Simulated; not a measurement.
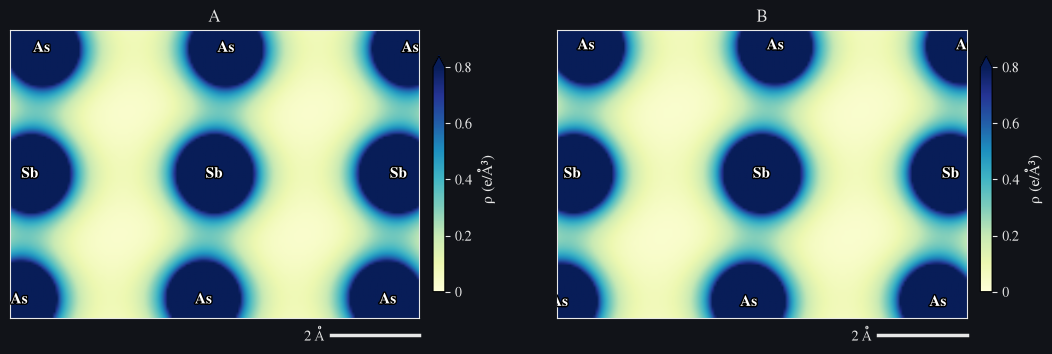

SbAs. The valence charge density (pseudo) of two cells that differ in size and shape, on the (101̄) plane of each (indices in the axes of the calculation cell), at one length scale and on one colour scale; one has 23.1 and the other 24.6 Å³ an atom.

Space group R-3m.

All numbers below come from DFT r2SCAN, scalar-relativistic, plane waves, PAW.

Core electrons are frozen (PAW), and the valence fields are smoothed inside the atomic spheres.

The larger cell:

```cif
data_structure
_symmetry_space_group_name_H-M 'P 1'
_symmetry_Int_Tables_number 1
_cell_length_a 4.2766
_cell_length_b 4.2766
_cell_length_c 4.2766
_cell_angle_alpha 55.237
_cell_angle_beta 55.237
_cell_angle_gamma 55.237
_cell_volume 49.18
loop_
_atom_site_label
_atom_site_type_symbol
_atom_site_fract_x
_atom_site_fract_y
_atom_site_fract_z
_atom_site_occupancy
Sb1 Sb 0.50000 0.50000 0.50000 1
As1 As 0.00000 0.00000 0.00000 1
```

The smaller cell: a = 4.167 Å, b = 4.167 Å, c = 4.167 Å, α = 55.88°, β = 55.88°, γ = 55.88°.

Which is the denser cell? Describe the effect of the change.

Answer. Panel A is the smaller cell, by 6 % in volume. From the larger cell to the smaller, Sb–As goes from 2.92 to 2.86 Å, and the density at its midpoint from 0.29 to 0.32 e/Å³; the pressure goes from −0.7 to 4.3 GPa.

Of two timed runs behind this (r2SCAN single point; inputs of 2 atoms), the shorter took 25 s of wall time and the longer 27 s, on one thread of Arm Neoverse V1. Launch command: `dft run input.yaml --threads 1 --pin off --max-ram 2560MiB --backend cpu --events-out ev --progress --plain --runs-dir out`. The hosts were shared with other jobs. The program was a development build.
